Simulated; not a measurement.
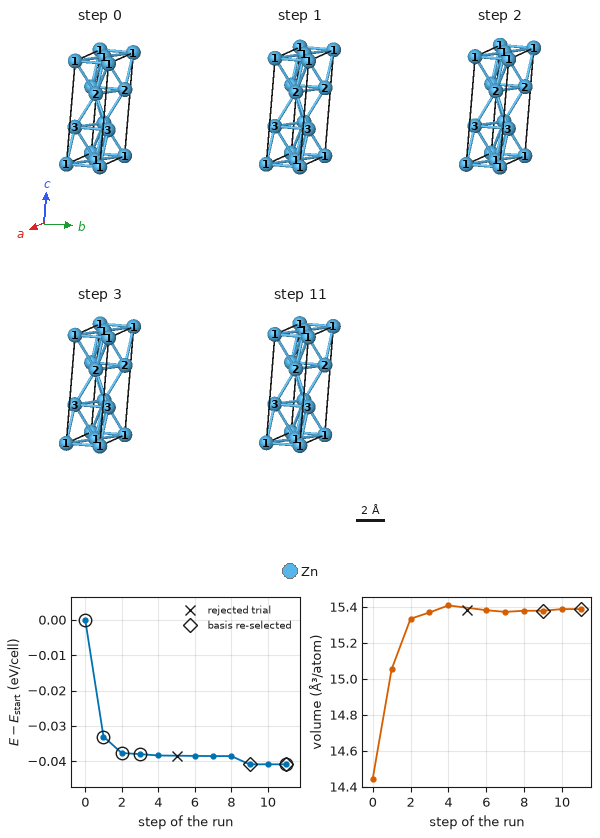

Frames of a relaxation of crystalline Zn (set up in C2/m), marked on the history of the run. A ball-and-stick model of the conventional cell (2 times the calculation's cell), seen slightly off an axis. Lengths and directions refer to the drawn axes.

Theory: DFT PBE, scalar-relativistic, plane waves, PAW.

The input:
```yaml
crystal:
  lattice:
    - [2.2681701736, -1.30848701, 0.0]
    - [2.2681701736, 1.30848701, 0.0]
    - [-1.5917165425, 0.0, 7.3004081919]
  atoms:
    - { symbol: Zn, position: [0.0, 0.0, 0.0] }
    - { symbol: Zn, position: [0.22198214, 0.22198214, 0.66549502] }
    - { symbol: Zn, position: [0.77801786, 0.77801786, 0.33450498] }
basis:
  ecutwfc: 420
kpoints:
  mp_grid: { grid: [18, 18, 6] }
hamiltonian:
  xc: pbe
scf:
  occupations: { method: gaussian, width: 0.1 }
output:
  forces: true
  stress: true
  eigenvalues: true
relax:
  adjacent_minimum: "off"
  f_tol: 0.005
  max_steps: 80
  cell: { stress_tol: 0.05 }
```

Run as
```bash
dft run input.yaml --threads 1 --pin off --max-ram 2560MiB --backend cpu --events-out ev --progress --plain --runs-dir out
```

**What happens along the run?**

The atoms keep their places relative to the cell (all moves are under 0.005 Å). Cell: a 4.536 → 4.558 Å (+0.5 %), b 2.617 → 2.631 Å (+0.5 %), c 7.472 → 7.846 Å (+5.0 %), β 102.3° → 101.1°. Volume +6.5 %. Among the contacts that change: Zn1–Zn2 2.865 → 2.994 Å, Zn2–Zn3 2.837 → 2.964 Å, Zn2–Zn3 (another image) 2.857 → 2.962 Å, Zn1–Zn2 (another image) 2.887 → 2.989 Å. The space group, which depends on the tolerance, stays C2/m (No. 12). Over 8 accepted moves (11 points after the start) the energy falls by 40.9 meV per cell of the calculation. The largest force component goes from 0.0094 to 0.00049 eV/Å. Pressure: 4.18 GPa at the start and 0.01 GPa at the end. The line search rejected the trial step at point 5 of the run, counted from 0. At 2 points the geometry stayed and the basis and grid were re-selected for the new cell (energy shift of 2.3 meV per cell of the calculation at most each time). Energy changes below include the shifts from bases selected anew. From step 0 to 1: volume +4.2 %, energy −33.0 meV per cell of the calculation. From step 1 to 2: volume +1.9 %, energy −4.7 meV per cell of the calculation. From step 2 to 3: volume +0.2 %, energy −0.3 meV per cell of the calculation. From step 3 to 11: volume +0.1 %, energy −2.9 meV per cell of the calculation.

Time and hardware: a run of the PBE cell relaxation behind this (3 atoms in its input) took 11 min of wall time on one thread of Arm Neoverse N1, with a peak memory of 0.74 GiB. The host was shared with other jobs. The program was a development build.
